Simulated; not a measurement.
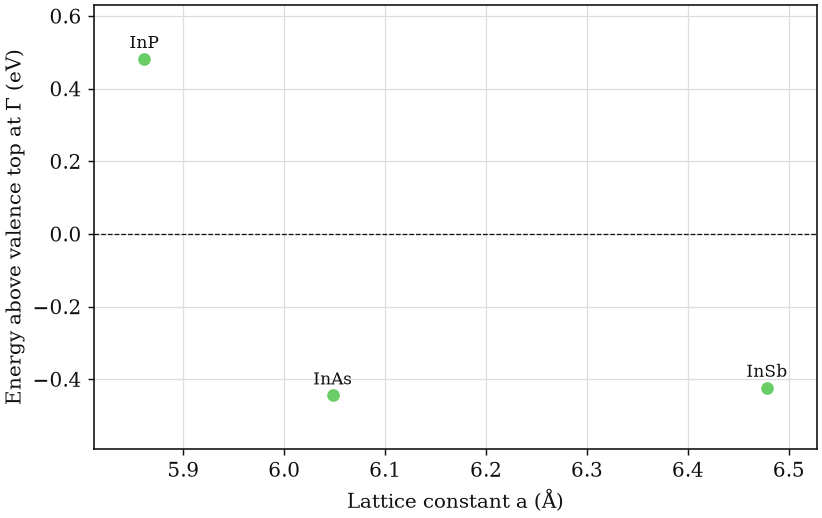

Lowest conduction level at Γ, counted from the valence-band top at Γ, for three zincblende crystals against the lattice constant, each in its database cell. A negative value at Γ means that the s-like level, then filled, lies under the p-like triplet: the bands are inverted and there is no gap. All by the program with LDA, without spin-orbit coupling, no moments; potentials: built-in PAW set.

Q: How does the value at Γ change from P to Sb?

A: InP 0.48, InAs −0.44 and InSb −0.42 eV: it falls by 0.91 eV overall, and InAs and InSb lie too close to rank.

```csv
compound,a (Å),k mesh,Γ (eV)
InP,5.861,12×12×12,0.48
InAs,6.048,10×10×10,−0.44
InSb,6.478,9×9×9,−0.42
```

The PAW data sets were made with another functional. Spin-orbit coupling is left out, which matters for Sb, In and As. LDA, GGA and most meta-GGA functionals understate gaps. Measured InAs has a positive gap at its own volume; this functional understates it. Measured InSb has a positive gap at its own volume; this functional understates it.

Timing: 3 timed runs behind this (inputs of 2 atoms) took 4.4 to 9.1 s of wall time each, on one thread (processor not recorded). The program was a development build.
